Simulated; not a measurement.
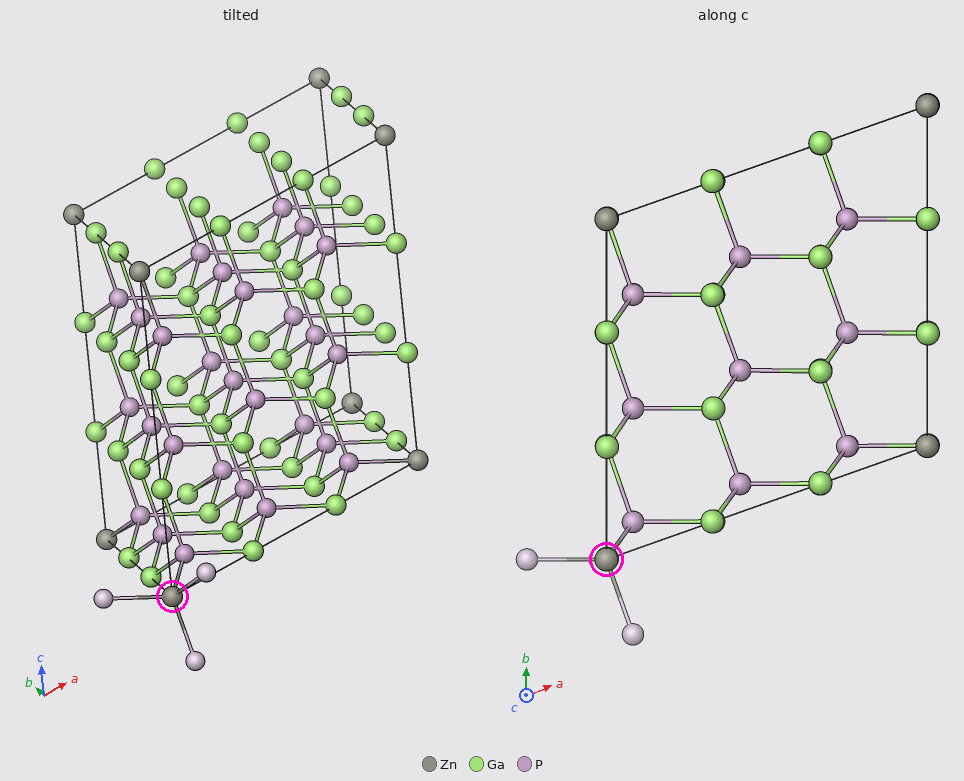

Ball-and-stick representation of a periodic structure, projected slightly off an axis and along the c axis. The simulation cell is outlined; an atom on or near a face, edge or corner is repeated at each equivalent position. The neighbours of the ringed atom that lie outside the box are added in fainter colours.

The composition is ZnGa26P27.

### What are the neighbours of Ga?

Each Ga has four P in a tetrahedral arrangement.

### Which atom does the ring mark, and what are its neighbours?

It is the only zinc atom in the cell, bonded to four P in a tetrahedral arrangement.

### Does the bonding give isolated units, chains, sheets or a framework?

The bonds build a three-dimensional framework.

The structure was taken from a structure as deposited in the Crystallography Open Database, repeated into a supercell with a point defect put in. The atoms were relaxed in a fixed cell with DFT, PBE, plane-wave PAW, scalar-relativistic.

A run of the calculation behind this (54 atoms in its input) took 61 s of wall time on 4 threads of Arm Neoverse V2, with a peak memory of 5.1 GiB. The host was shared with other jobs. The program was a development build.
